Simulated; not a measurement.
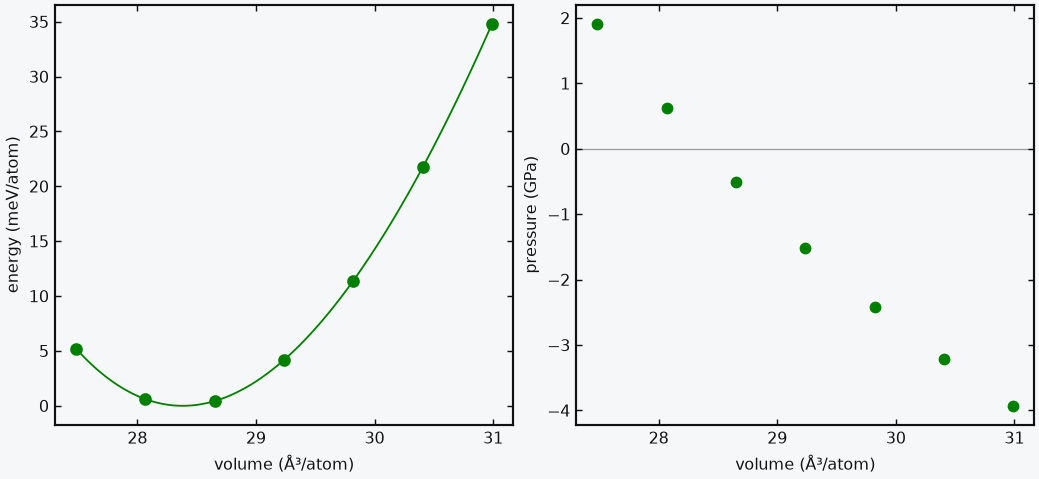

The figure shows the energy and pressure against volume for InSe, space group R3m (No. 160).

Cell as given: a = 8.750 Å, b = 8.750 Å, c = 8.750 Å, α = 26.43°, β = 26.43°, γ = 26.43°; 4 atoms.

Computed with an electronic-structure code: plane-wave DFT, no spin polarisation; energies at scaled volumes of the given cell, shape and fractions fixed, counted from the fit's minimum, third-order Birch-Murnaghan fit. Level: SVWN5.

```json
{"setting": "k mesh", "value": "8×8×8"}
{"setting": "occupations", "value": "Fermi–Dirac"}
{"setting": "smearing width", "value": "0.05 eV"}
{"setting": "potentials", "value": "built-in PAW"}
{"setting": "wave cutoff", "value": "420 eV"}
{"setting": "density cutoff", "value": "1680 eV"}
```

Q: Give the fitted equation-of-state parameters.

A: A third-order Birch–Murnaghan fit gives V0 = 28.38 Å³/atom, B0 = 55.1 GPa and B′ = 4.8.

Q: How does the pressure vary with volume?

A: It falls from 1.91 GPa at volume 27.48 Å³/atom to −3.93 GPa at 30.99 Å³/atom, and changes sign near 28.39 Å³/atom.

Keep in mind: the atomic fractions, and in a volume scan the shape, are frozen while scaling, which makes layered, chain and framework solids too stiff.

Timing: the SVWN5 equation of state behind this (4 atoms in its input) took 64 s (wall time) on 2 threads of Arm Neoverse V2. The host was shared, and the program was a development build.
